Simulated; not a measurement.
Consider ZnSe.

Input file:

```
crystal:
  lattice:
    - [4.0422, 0.0, 0.0]
    - [0.0, 4.0422, 0.0]
    - [0.0, 0.0, 4.9408]
  atoms:
    - { symbol: Zn, position: [0.0, 0.0, 0.0] }
    - { symbol: Zn, position: [0.5, 0.5, 0.0] }
    - { symbol: Se, position: [0.0, 0.5, 0.2797006019] }
    - { symbol: Se, position: [0.5, 0.0, 0.7202993981] }
basis:
  ecutwfc: 520.0
kpoints:
  mp_grid: { grid: [8, 8, 6] }
hamiltonian:
  xc: lda
  pseudopotentials: { kind: paw, paw: { folder: soft_1 } }
scf:
  occupations: { method: gaussian, width: 0.05 }
output:
  forces: true
  stress: true
  eigenvalues: true
  write_density: true
  write_potential: true
  elf: true
  volumetric_format: npy
```

Launched as:

```sh
dft run input.yaml --threads 1 --pin off --max-ram 2048MiB --backend cpu --events-out ev --progress --plain --runs-dir out
```

Below, planes, directions and counts refer to the conventional cell (a = 4.04 Å, b = 4.04 Å, c = 4.94 Å, α = 90.00°, β = 90.00°, γ = 90.00°).

Space group P4/nmm; a cell that goes back to a database of computed crystals (as listed there, or changed since), not necessarily the ambient phase; not relaxed (largest force 0.5 eV/Å); computed pressure about 2 GPa in this cell; PAW files of the earlier set (soft_1).

Method: DFT LDA, scalar-relativistic, plane waves, PAW.

Q: What will maps of the valence pseudo-density and electron localisation function show?

A: Zn–Se (2.45 Å): ρ is about 0.46 e/Å³ halfway; the ELF is about 0.55 at the midpoint.

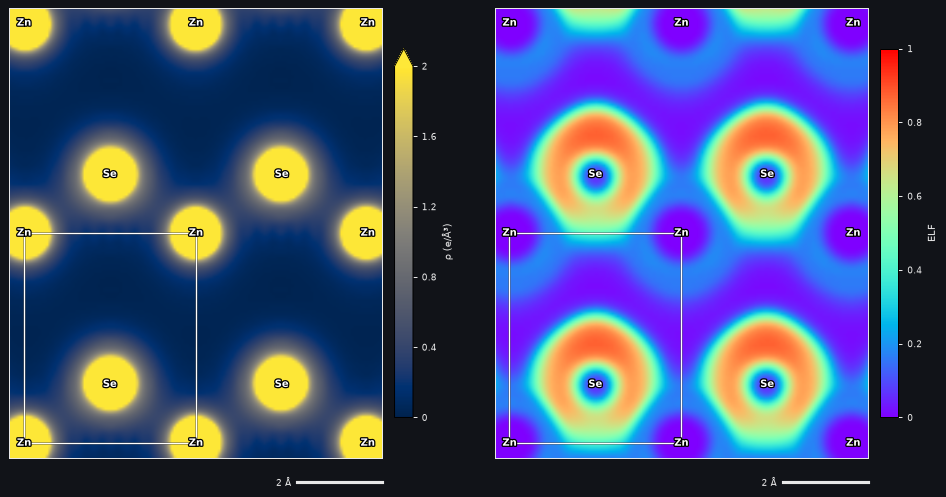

Computed valence pseudo-density and electron localisation function on the (010) plane of the conventional cell, in this order. 

In a PAW calculation such maps are meaningful between the atoms, not at the nuclei.

Time and hardware: the LDA single point behind this (4 atoms in its input) needed 37 s of wall time on one thread of Arm Neoverse N1, with a peak memory of 0.43 GiB. The host was shared, and the program was a development build.
